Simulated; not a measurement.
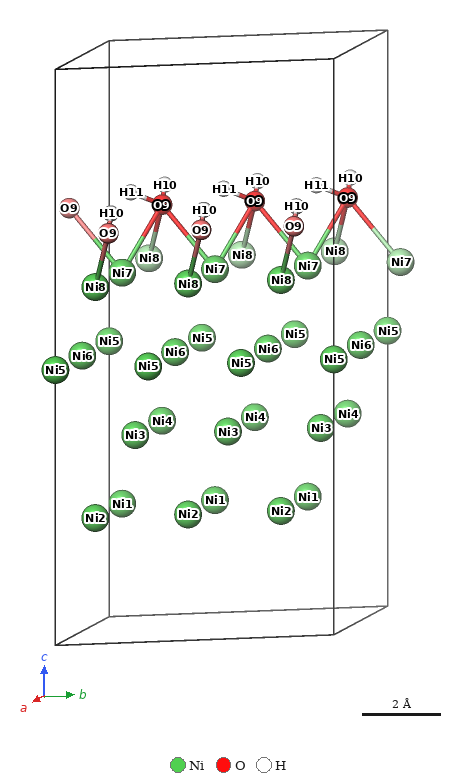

**Figure 1.** The input geometry (ball-and-stick view of the 1 × 3 repeat of the cell, with the vacuum cut short, seen slightly off an axis; neighbours outside the cell are drawn fainter; atoms are numbered from 1 in the order of the input). An atom can appear more than once, as a periodic image.

## Ni8H2O: geometry relaxation (part 1 of 4)

The run: geometry relaxation of Ni8H2O (slab, 11 atoms in the cell). Method and program: DFT PBE+D3(BJ), scalar-relativistic, plane waves, PAW, spin-polarised.

The structure derives from an entry of the Crystallography Open Database. The input holds or restrains some coordinates. Figures and captions count atoms from 1; the log counts them from 0 in places.

### Log
```
Engine: dft, aarch64-unknown-linux-gnu
Pseudopotentials: kind: paw
Pseudopotential: Ni, paw, valence charge 18, recommended cutoff 420 eV (normal), Ni.paw
Pseudopotential: O, paw, valence charge 6, recommended cutoff 420 eV (normal), O.paw
Pseudopotential: H, paw, valence charge 1, recommended cutoff 420 eV (normal), H.paw
Functional definition: PBE
  parameter kappa = 0.804
  parameter beta = 0.06672455060314922
  exchange = pbe_x(kappa = kappa, mu = beta*pi^2/3)
  correlation = pbe_c(beta = beta)
Crystal: 11 atoms, lattice volume = 266.161 Å³
Basis set: ecut = 420 eV, 5159 PW (Γ), exchange–correlation on 72×36×360 points (8 copies of the dense FFT grid, shifted against one another)
Bands: 95, of which v1, the nominal top of the filled ones, is band 76 counted from 1 (75 counted from 0)
Symmetry: 1 space group operations
k-points: 46 of 91 (time reversal used)
Non-local potential: Ni, projectors of the file, l = 0: 3, l = 1: 2, l = 2: 3, l = 3: 1
Non-local potential: O, projectors of the file, l = 0: 2, l = 1: 2, l = 2: 1
Non-local potential: H, projectors of the file, l = 0: 2, l = 1: 1
PAW form: soft (Blöchl's): semilocal exchange-correlation on the pseudo side does not see the compensation charge
PAW one-centre angular grid: Ni, 590 points (default); XC on 64 Gauss nodes
PAW one-centre angular grid: O, 110 points (default); XC on 64 Gauss nodes
PAW one-centre angular grid: H, 110 points (default); XC on 64 Gauss nodes
Initial density: superposition of atomic densities (neutral atoms: chi_scale 0, normalization atom)
Starting moments: Σ|m| = 6.16 μB on 8 of 11 sites
Initial wavefunctions: pseudopotential atomic-orbital guess
Functional: x = pbe(κ = 0.804, μ = 0.2195149727645171), c = pbe(β = 0.06672455060314922)
SCF iter   1: F=—  HF=-47308.863945 eV  |F-HF|=—  |Δ(HF+E_count)|=         —  Δρ=3.29e-2 (↑2.16e-2 ↓3.29e-2)  dr2=1.66e1  dr2_m=4.29e-1  M=6.234 μB ∫|m|=6.579 μB  β_m=1.00  ethr=3.10e-3  p=-0.000 e·Å  D=-1.99e-8 V/Å  ΔV_dip=0.00 eV  dr2_dipole=2.57e0  V_vac-E_F(+/−)=7.04/7.04 eV  ⟨swp⟩=10.0  Hψ=44672  notcnv=0  defer=352
Mixer restart at iter 1: flushing history
efield: sawtooth ramp at fractional position 0.9425 (placed from the atoms, in the widest stretch of the axis that holds none; the zero of the levels goes with the place), width 0.1000; the density the first Hamiltonian is built on has a dipole p = -0.000 e·Å; the dipole correction subtracts the counter field D = -1.99e-8 V/Å, which shifts the + side's vacuum level by +0.00 eV against the − side's; the planar-averaged density in the ramp window peaks in size at 1.0e-5 e/Å³
preconditioner: auto → LDOS  [metal: Δε(μ)=0.002 eV  Ē_g=8.470 eV  σ=0.100 eV  W_gap=0.01  n_scr=54 (ndim 8)  ℏωp=21.4 eV  f_vac=0.585  D(μ)=15.81/eV (n_scr^D=172)]
spin=Collinear: LDOS preconditioning applied to the charge; magnetization (m = ρ↑ − ρ↓) channel mixes plain (no charge-response kernel on spin).
SCF iter   2: F=—  HF=-47308.954740 eV  |F-HF|=—  |Δ(HF+E_count)|=   9.08e-2  Δρ=1.65e-2 (↑1.65e-2 ↓1.61e-2)  dr2=3.37e0  dr2_m=9.66e-3  M=5.986 μB ∫|m|=6.635 μB  β_m=0.34  ethr=3.10e-3  p=0.144 e·Å  D=9.77e-2 V/Å  ΔV_dip=-2.48 eV  dr2_dipole=4.87e-1  V_vac-E_F(+/−)=3.87/6.35 eV  ⟨swp⟩=2.8  Hψ=15309  notcnv=0  defer=937
density mixer auto → msr1: a metal under ldos (density of states about μ 3.23 of a free-electron gas's, 54 screened modes)
SCF iter   3: F=—  HF=-47312.739572 eV  |F-HF|=—  |Δ(HF+E_count)|=    3.78e0  Δρ=7.53e-3 (↑6.89e-3 ↓7.53e-3)  dr2=2.46e-1  dr2_m=3.19e-2  M=5.868 μB ∫|m|=6.639 μB  β_m=0.38  ethr=2.22e-3  p=0.202 e·Å  D=1.38e-1 V/Å  ΔV_dip=-3.50 eV  dr2_dipole=8.82e-6  V_vac-E_F(+/−)=2.30/5.80 eV  ⟨swp⟩=3.0  Hψ=15018  notcnv=0  defer=904
SCF iter   4: F=—  HF=-47314.506748 eV  |F-HF|=—  |Δ(HF+E_count)|=         —  Δρ=1.08e-2 (↑5.53e-3 ↓1.08e-2)  dr2=3.31e-1  dr2_m=1.06e-1  M=5.559 μB ∫|m|=6.382 μB  β_m=0.38  ethr=1.62e-4  p=0.206 e·Å  D=1.40e-1 V/Å  ΔV_dip=-3.56 eV  dr2_dipole=8.87e-2  V_vac-E_F(+/−)=2.01/5.57 eV  ⟨swp⟩=2.5  Hψ=14992  notcnv=0  defer=859
SCF iter   5: F=—  HF=-47315.218591 eV  |F-HF|=—  |Δ(HF+E_count)|=   7.12e-1  Δρ=8.35e-3 (↑3.58e-3 ↓8.35e-3)  dr2=1.33e-1  dr2_m=5.68e-2  M=5.404 μB ∫|m|=6.197 μB  β_m=0.64  ethr=1.62e-4  p=0.179 e·Å  D=1.22e-1 V/Å  ΔV_dip=-3.10 eV  dr2_dipole=1.53e-3  V_vac-E_F(+/−)=2.34/5.44 eV  ⟨swp⟩=2.5  Hψ=13175  notcnv=0  defer=864
SCF iter   6: F=—  HF=-47315.990204 eV  |F-HF|=—  |Δ(HF+E_count)|=   7.72e-1  Δρ=3.74e-3 (↑1.87e-3 ↓3.74e-3)  dr2=5.85e-2  dr2_m=4.43e-3  M=5.198 μB ∫|m|=5.961 μB  β_m=0.74  ethr=8.78e-5  p=0.174 e·Å  D=1.18e-1 V/Å  ΔV_dip=-3.01 eV  dr2_dipole=7.55e-3  V_vac-E_F(+/−)=2.23/5.24 eV  ⟨swp⟩=2.1  Hψ=14636  notcnv=0  defer=864
SCF iter   7: F=—  HF=-47316.000428 eV  |F-HF|=—  |Δ(HF+E_count)|=   1.02e-2  Δρ=2.05e-3 (↑2.05e-3 ↓2.00e-3)  dr2=3.80e-2  dr2_m=1.05e-3  M=5.170 μB ∫|m|=5.918 μB  β_m=0.60  ethr=3.85e-5  p=0.156 e·Å  D=1.06e-1 V/Å  ΔV_dip=-2.69 eV  dr2_dipole=1.13e-2  V_vac-E_F(+/−)=2.34/5.03 eV  ⟨swp⟩=2.2  Hψ=16704  notcnv=0  defer=870
SCF iter   8: F=—  HF=-47315.998699 eV  |F-HF|=—  |Δ(HF+E_count)|=   1.73e-3  Δρ=6.45e-4 (↑2.80e-4 ↓6.45e-4)  dr2=3.11e-3  dr2_m=2.43e-4  M=5.178 μB ∫|m|=5.929 μB  β_m=0.56  ethr=2.50e-5  p=0.161 e·Å  D=1.10e-1 V/Å  ΔV_dip=-2.78 eV  dr2_dipole=1.27e-3  V_vac-E_F(+/−)=2.33/5.11 eV  ⟨swp⟩=2.0  Hψ=12854  notcnv=0  defer=868
SCF iter   9: F=—  HF=-47315.998555 eV  |F-HF|=—  |Δ(HF+E_count)|=   1.43e-4  Δρ=2.98e-4 (↑1.94e-4 ↓2.98e-4)  dr2=6.58e-4  dr2_m=1.14e-4  M=5.180 μB ∫|m|=5.932 μB  β_m=0.78  ethr=2.05e-6  p=0.163 e·Å  D=1.11e-1 V/Å  ΔV_dip=-2.81 eV  dr2_dipole=2.48e-4  V_vac-E_F(+/−)=2.30/5.11 eV  ⟨swp⟩=2.0  Hψ=12086  notcnv=0  defer=867
SCF iter  10: F=—  HF=-47315.998598 eV  |F-HF|=—  |Δ(HF+E_count)|=   4.22e-5  Δρ=3.43e-4 (↑2.15e-4 ↓3.43e-4)  dr2=5.30e-4  dr2_m=1.43e-5  M=5.180 μB ∫|m|=5.933 μB  β_m=0.67  ethr=4.33e-7  p=0.163 e·Å  D=1.11e-1 V/Å  ΔV_dip=-2.82 eV  dr2_dipole=4.08e-6  V_vac-E_F(+/−)=2.28/5.10 eV  ⟨swp⟩=2.0  Hψ=12981  notcnv=0  defer=870
SCF iter  11: F=—  HF=-47315.998562 eV  |F-HF|=—  |Δ(HF+E_count)|=   3.55e-5  Δρ=1.09e-4 (↑6.12e-5 ↓1.09e-4)  dr2=4.03e-5  dr2_m=7.08e-6  M=5.181 μB ∫|m|=5.933 μB  β_m=0.61  ethr=3.48e-7  p=0.163 e·Å  D=1.11e-1 V/Å  ΔV_dip=-2.82 eV  dr2_dipole=1.13e-6  V_vac-E_F(+/−)=2.28/5.11 eV  ⟨swp⟩=2.0  Hψ=12314  notcnv=0  defer=868
SCF iter  12: F=-47315.998537 eV  HF=-47315.998553 eV  |F-HF|=1.61e-5  |Δ(HF+E_count)|=   8.97e-6  Δρ=4.50e-5 (↑2.14e-5 ↓4.50e-5)  dr2=1.47e-5  dr2_m=9.03e-7  M=5.181 μB ∫|m|=5.933 μB  ethr=1.48e-8  p=0.163 e·Å  D=1.11e-1 V/Å  ΔV_dip=-2.82 eV  dr2_dipole=3.22e-6  V_vac-E_F(+/−)=2.29/5.11 eV  ⟨swp⟩=21.7  Hψ=97783  notcnv=0
SCF 1 converged in 12 iterations: F = -47315.998537 eV  dr2 = 1.47e-5
  greatest PAW one-centre occupation: 1.002 electrons in one spin orbital (limit 2), on the Ni atom at site 6 (counted from 0), in its partial waves of l = 1
relax step   1: F+E_penalty+E_count = -47315.99853702 eV  Δ(F+E_penalty+E_count) = +0.000e0 eV  max|allowed force component| = 2.070e0 eV/Å  Δτ_max = 0.0000 Å  (12 SCF iters, dr2 threshold 2.25e-5 eV, accepted)
Initial density: handed on by an earlier stage of this run
Starting moments: Σ|m| = 6.16 μB on 8 of 11 sites; this step starts from the density that it was given
Initial wavefunctions: those handed on with the density
iter 1 solved again at ethr=3.46e-4 eV; its pass at ethr=3.10e-3 eV (dr2=5.25e-1 eV) is discarded
SCF iter   1: F=—  HF=-47316.635799 eV  |F-HF|=—  |Δ(HF+E_count)|=         —  Δρ=6.86e-3 (↑6.63e-3 ↓6.86e-3)  dr2=5.40e-1  dr2_m=3.34e-3  M=5.191 μB ∫|m|=5.956 μB  β_m=1.00  ethr=3.46e-4  p=0.163 e·Å  D=1.11e-1 V/Å  ΔV_dip=-2.82 eV  dr2_dipole=2.01e-1  V_vac-E_F(+/−)=2.37/5.19 eV  ⟨swp⟩=1.7  Hψ=31285  notcnv=0  defer=855
efield: sawtooth ramp at fractional position 0.9425 (handed on by an earlier solve), width 0.1000; the density the first Hamiltonian is built on has a dipole p = 0.163 e·Å; the dipole correction subtracts the counter field D = 1.11e-1 V/Å, which shifts the + side's vacuum level by -2.82 eV against the − side's; the planar-averaged density in the ramp window peaks in size at 3.0e-6 e/Å³
preconditioner: auto → LDOS  [metal: Δε(μ)=0.001 eV  Ē_g=7.625 eV  σ=0.100 eV  W_gap=0.01  n_scr=54 (ndim 8)  ℏωp=21.4 eV  f_vac=0.590  D(μ)=13.51/eV (n_scr^D=122)]
spin=Collinear: LDOS preconditioning applied to the charge; magnetization (m = ρ↑ − ρ↓) channel mixes plain (no charge-response kernel on spin).
SCF iter   2: F=—  HF=-47316.611992 eV  |F-HF|=—  |Δ(HF+E_count)|=   2.38e-2  Δρ=4.68e-3 (↑4.68e-3 ↓4.49e-3)  dr2=1.84e-1  dr2_m=8.93e-4  M=5.190 μB ∫|m|=5.954 μB  β_m=0.48  ethr=3.46e-4  p=0.157 e·Å  D=1.07e-1 V/Å  ΔV_dip=-2.71 eV  dr2_dipole=5.58e-2  V_vac-E_F(+/−)=2.46/5.16 eV  ⟨swp⟩=1.9  Hψ=10784  notcnv=0  defer=884
density mixer auto → msr1: a metal under ldos (density of states about μ 3.12 of a free-electron gas's, 54 screened modes)
SCF iter   3: F=—  HF=-47316.608975 eV  |F-HF|=—  |Δ(HF+E_count)|=   3.02e-3  Δρ=2.03e-3 (↑1.81e-3 ↓2.03e-3)  dr2=1.29e-2  dr2_m=5.16e-3  M=5.192 μB ∫|m|=5.953 μB  β_m=0.58  ethr=1.21e-4  p=0.154 e·Å  D=1.05e-1 V/Å  ΔV_dip=-2.66 eV  dr2_dipole=1.81e-3  V_vac-E_F(+/−)=2.47/5.13 eV  ⟨swp⟩=2.0  Hψ=13468  notcnv=0  defer=886
SCF iter   4: F=—  HF=-47316.613987 eV  |F-HF|=—  |Δ(HF+E_count)|=   5.01e-3  Δρ=1.88e-3 (↑1.88e-3 ↓1.12e-3)  dr2=1.17e-2  dr2_m=2.43e-3  M=5.201 μB ∫|m|=5.964 μB  β_m=0.53  ethr=8.50e-6  p=0.155 e·Å  D=1.05e-1 V/Å  ΔV_dip=-2.68 eV  dr2_dipole=1.68e-3  V_vac-E_F(+/−)=2.43/5.11 eV  ⟨swp⟩=2.0  Hψ=14714  notcnv=0  defer=867
SCF iter   5: F=—  HF=-47316.612026 eV  |F-HF|=—  |Δ(HF+E_count)|=   1.96e-3  Δρ=4.28e-4 (↑3.81e-4 ↓4.28e-4)  dr2=9.64e-4  dr2_m=2.04e-4  M=5.202 μB ∫|m|=5.965 μB  β_m=0.58  ethr=7.67e-6  p=0.157 e·Å  D=1.07e-1 V/Å  ΔV_dip=-2.71 eV  dr2_dipole=3.39e-4  V_vac-E_F(+/−)=2.39/5.10 eV  ⟨swp⟩=2.0  Hψ=12677  notcnv=0  defer=883
SCF iter   6: F=—  HF=-47316.611980 eV  |F-HF|=—  |Δ(HF+E_count)|=   4.61e-5  Δρ=2.22e-4 (↑1.46e-4 ↓2.22e-4)  dr2=2.08e-4  dr2_m=4.43e-5  M=5.205 μB ∫|m|=5.969 μB  β_m=0.63  ethr=6.34e-7  p=0.158 e·Å  D=1.08e-1 V/Å  ΔV_dip=-2.73 eV  dr2_dipole=1.98e-5  V_vac-E_F(+/−)=2.38/5.11 eV  ⟨swp⟩=2.4  Hψ=13027  notcnv=0  defer=890
SCF iter   7: F=—  HF=-47316.612014 eV  |F-HF|=—  |Δ(HF+E_count)|=   3.42e-5  Δρ=1.36e-4 (↑1.36e-4 ↓9.73e-5)  dr2=8.10e-5  dr2_m=1.06e-5  M=5.206 μB ∫|m|=5.972 μB  β_m=0.57  ethr=1.37e-7  p=0.159 e·Å  D=1.08e-1 V/Å  ΔV_dip=-2.74 eV  dr2_dipole=1.63e-5  V_vac-E_F(+/−)=2.36/5.10 eV  ⟨swp⟩=2.4  Hψ=14904  notcnv=0  defer=890
SCF iter   8: F=—  HF=-47316.612009 eV  |F-HF|=—  |Δ(HF+E_count)|=   5.54e-6  Δρ=2.05e-4 (↑5.75e-5 ↓2.05e-4)  dr2=2.70e-4  dr2_m=1.74e-5  M=5.207 μB ∫|m|=5.973 μB  β_m=0.54  ethr=5.33e-8  p=0.159 e·Å  D=1.08e-1 V/Å  ΔV_dip=-2.74 eV  dr2_dipole=5.85e-5  V_vac-E_F(+/−)=2.36/5.10 eV  ⟨swp⟩=2.8  Hψ=16763  notcnv=0  defer=889
SCF iter   9: F=-47316.611965 eV  HF=-47316.612006 eV  |F-HF|=4.06e-5  |Δ(HF+E_count)|=   2.68e-6  Δρ=8.30e-5 (↑2.47e-5 ↓8.30e-5)  dr2=3.82e-5  dr2_m=3.29e-6  M=5.207 μB ∫|m|=5.974 μB  ethr=5.33e-8  p=0.159 e·Å  D=1.08e-1 V/Å  ΔV_dip=-2.75 eV  dr2_dipole=4.76e-6  V_vac-E_F(+/−)=2.36/5.11 eV  ⟨swp⟩=19.9  Hψ=88240  notcnv=0
SCF 2 converged in 9 iterations: F = -47316.611965 eV  dr2 = 3.82e-5
  Residual-converged pass: ⟨swp⟩=1.0  Hψ=9109  notcnv=0  max |occ|·‖R‖ = 7.1e-9 eV (tolerance 1.0e-8 eV)  dr2=3.82e-5  dr2_m=3.29e-6  dr2_onsite=5.60e-6  max |Δocc| = 3.0e-11
  greatest PAW one-centre occupation: 1.001 electrons in one spin orbital (limit 2), on the Ni atom at site 6 (counted from 0), in its partial waves of l = 1
relax step   2: F+E_penalty+E_count = -47316.61196535 eV  Δ(F+E_penalty+E_count) = -6.134e-1 eV  max|allowed force component| = 2.218e0 eV/Å  Δτ_max = 0.1993 Å  (9 SCF iters, dr2 threshold 1.00e-4 eV, accepted)
[... from here on the SCF iterations and repeated set-up lines of each step are left out, up to the last step ...]
SCF 3 converged in 9 iterations: F = -47317.056268 eV  dr2 = 3.19e-5
relax step   3: F+E_penalty+E_count = -47317.05626777 eV  Δ(F+E_penalty+E_count) = -4.443e-1 eV  max|allowed force component| = 1.616e0 eV/Å  Δτ_max = 0.1946 Å  (9 SCF iters, dr2 threshold 1.00e-4 eV, accepted)
SCF 4 converged in 9 iterations: F = -47317.293766 eV  dr2 = 1.74e-5
relax step   4: F+E_penalty+E_count = -47317.29376638 eV  Δ(F+E_penalty+E_count) = -2.375e-1 eV  max|allowed force component| = 1.413e0 eV/Å  Δτ_max = 0.1948 Å  (9 SCF iters, dr2 threshold 1.00e-4 eV, accepted)
SCF 5 converged in 9 iterations: F = -47317.445297 eV  dr2 = 3.11e-6
relax step   5: F+E_penalty+E_count = -47317.44529704 eV  Δ(F+E_penalty+E_count) = -1.515e-1 eV  max|allowed force component| = 1.191e0 eV/Å  Δτ_max = 0.1945 Å  (9 SCF iters, dr2 threshold 1.00e-4 eV, accepted)
SCF 6 converged in 9 iterations: F = -47317.550628 eV  dr2 = 3.30e-6
relax step   6: F+E_penalty+E_count = -47317.55062773 eV  Δ(F+E_penalty+E_count) = -1.053e-1 eV  max|allowed force component| = 8.265e-1 eV/Å  Δτ_max = 0.1948 Å  (9 SCF iters, dr2 threshold 1.00e-4 eV, accepted)
SCF 7 converged in 9 iterations: F = -47317.613261 eV  dr2 = 2.14e-6
relax step   7: F+E_penalty+E_count = -47317.61326065 eV  Δ(F+E_penalty+E_count) = -6.263e-2 eV  max|allowed force component| = 3.925e-1 eV/Å  Δτ_max = 0.1951 Å  (9 SCF iters, dr2 threshold 1.00e-4 eV, accepted)
SCF 8 converged in 12 iterations: F = -47317.638701 eV  dr2 = 5.11e-6
relax step   8: F+E_penalty+E_count = -47317.63870122 eV  Δ(F+E_penalty+E_count) = -2.544e-2 eV  max|allowed force component| = 1.946e-1 eV/Å  Δτ_max = 0.2000 Å  (12 SCF iters, dr2 threshold 3.47e-5 eV, accepted)
SCF 9 converged in 9 iterations: F = -47317.658527 eV  dr2 = 3.13e-6
relax step   9: F+E_penalty+E_count = -47317.65852699 eV  Δ(F+E_penalty+E_count) = -1.983e-2 eV  max|allowed force component| = 8.026e-2 eV/Å  Δτ_max = 0.1935 Å  (9 SCF iters, dr2 threshold 8.54e-6 eV, accepted)
SCF 10 converged in 9 iterations: F = -47317.676597 eV  dr2 = 5.57e-7
relax step  10: F+E_penalty+E_count = -47317.67659654 eV  Δ(F+E_penalty+E_count) = -1.807e-2 eV  max|allowed force component| = 1.469e-1 eV/Å  Δτ_max = 0.1950 Å  (9 SCF iters, dr2 threshold 1.10e-6 eV, accepted)
SCF 11 converged in 10 iterations: F = -47317.692306 eV  dr2 = 1.28e-6
relax step  11: F+E_penalty+E_count = -47317.69230566 eV  Δ(F+E_penalty+E_count) = -1.571e-2 eV  max|allowed force component| = 9.632e-2 eV/Å  Δτ_max = 0.1958 Å  (10 SCF iters, dr2 threshold 3.67e-6 eV, accepted)
SCF 12 converged in 10 iterations: F = -47317.704297 eV  dr2 = 7.56e-7
relax step  12: F+E_penalty+E_count = -47317.70429726 eV  Δ(F+E_penalty+E_count) = -1.199e-2 eV  max|allowed force component| = 1.072e-1 eV/Å  Δτ_max = 0.1938 Å  (10 SCF iters, dr2 threshold 3.99e-6 eV, accepted)
SCF 13 converged in 9 iterations: F = -47317.707696 eV  dr2 = 1.17e-6
relax step  13: F+E_penalty+E_count = -47317.70769553 eV  Δ(F+E_penalty+E_count) = -3.398e-3 eV  max|allowed force component| = 1.070e-1 eV/Å  Δτ_max = 0.1899 Å  (9 SCF iters, dr2 threshold 4.94e-6 eV, accepted)
SCF 14 converged in 8 iterations: F = -47317.697429 eV  dr2 = 9.67e-6
relax step  14: F+E_penalty+E_count = -47317.69742870 eV  Δ(F+E_penalty+E_count) = +1.027e-2 eV  max|allowed force component| = 2.902e-1 eV/Å  Δτ_max = 0.1112 Å  (8 SCF iters, dr2 threshold 1.14e-5 eV, rejected (line search))
```

Cost: the PBE+D3(BJ) relaxation behind this (11 atoms in its input) needed 26 min of wall time on 8 threads of Arm Neoverse N1, with a peak memory of 2.5 GiB. The command was `dft run input.yaml --threads 8 --pin off --max-ram 22528MiB --backend cpu --events-out ev --progress --plain --runs-dir out`. The host was shared with other jobs. The program was a development build.
